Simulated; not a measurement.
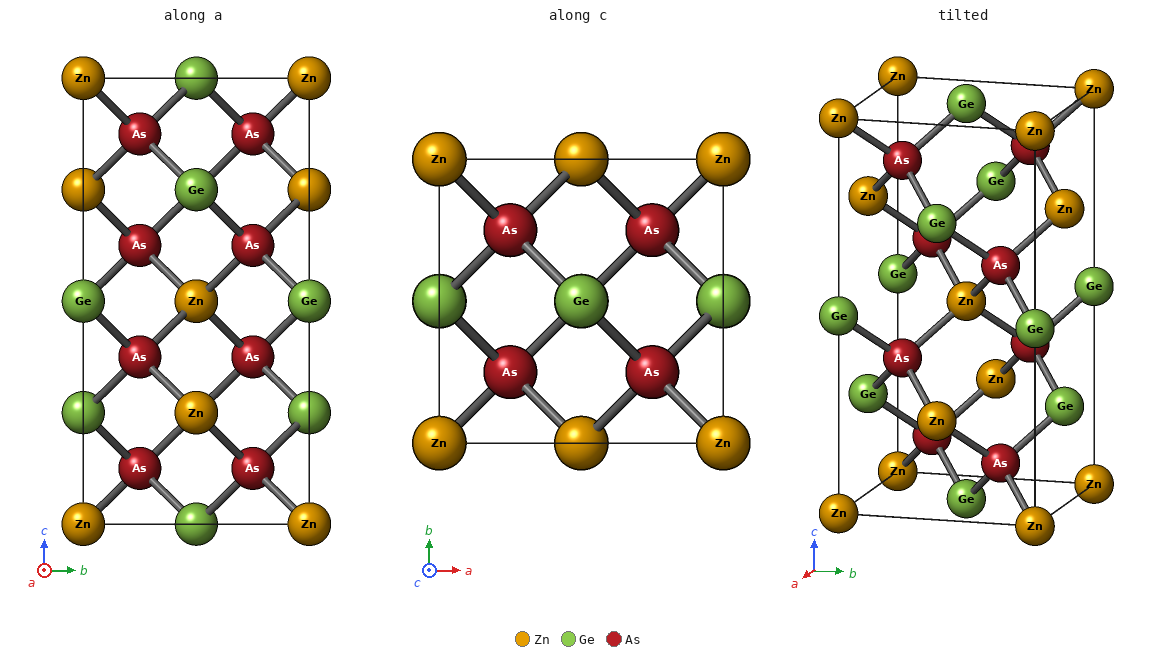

Crystal structure, ball-and-stick style, seen along the a axis, along the c axis and slightly off an axis. Atoms at the boundary of the conventional unit cell (the box) are drawn once for each face, edge or corner they touch.

What is the chemical formula?

ZnGeAs₂. The cell holds 4 Zn, 4 Ge, 8 As, counting shared atoms by their share.

What lattice type does the structure have?

Body-centred tetragonal.

Space group?

I-42d (No. 122), with Zn on 4a, Ge on 4b and As on 8d.

Which textbook structure type do you recognise?

Chalcopyrite.

What are the neighbours of As?

Each As has two Zn and two Ge in a tetrahedral arrangement.

What extended units do the bonds make?

The bonds build a three-dimensional framework.

It goes back to a structure based on an entry of the Crystallography Open Database. It was relaxed at fixed volume with the program, DFT r2SCAN, scalar-relativistic, plane waves, PAW.

At this level of theory the run's own cell isn't at rest (compressed, at 5 GPa), so its distances can differ from those at equilibrium, the more so the softer the solid.

Cost: the r2SCAN fixed-volume relaxation behind this (8 atoms in its input) took 91 s on 2 threads of Intel Xeon 6975P-C (Granite Rapids), with a peak memory of 1.3 GiB. Launch command: `dft run input.yaml --threads 2 --pin off --max-ram 5120MiB --backend cpu --events-out ev --progress --plain --runs-dir out`. The host was shared with other jobs. The program was a development build.
